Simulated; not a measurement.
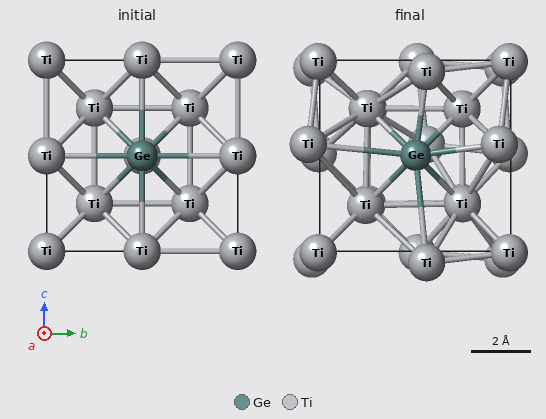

The structure of a defect cell of composition Ti$_{14}$Ge before (left) and after (right) a relaxation, at one scale.

The picture is a ball-and-stick view of the cell of the calculation (origin shifted), seen along the a axis.

Case: Ge on a Ti site beside a Ti vacancy, charge +0, atoms relaxed.

Computed with an electronic-structure code, DFT PBE, scalar-relativistic, plane waves, PAW. (plane-wave cutoff 420 eV; k-point mesh 4 × 4 × 4; occupations gaussian; smearing width 0.1 eV; mesh shifted by (0.5, 0.5, 0.5); no spin polarisation; atoms relaxed in a fixed cell; force threshold 0.02 eV/Å; at most 60 steps)

What changed between the two?

Over 7 geometry steps the energy falls by 1.092 eV per cell of the calculation. The largest force component goes from 0.38 to 0.01 eV/Å. The largest moves, 0.67 Å, are those of Ti atoms. Largest moves by element: Ti 0.67 Å, Ge 0.03 Å. The lattice vectors keep their values. Among the contacts that change: Ti–Ti 2.819 → 3.528 Å, Ge–Ti 3.256 → 3.698 Å, Ti–Ti 3.256 → 2.855 Å, Ge–Ti 3.256 → 2.898 Å. The run took 58 s on 4 threads of Intel(R) Xeon(R) Platinum 8488C (Sapphire Rapids) (shared host), peak memory 1.1 GiB.

Limits of the set-up: the periodic images lie only 6.5 Å apart, so the values are limited by the cell's size.
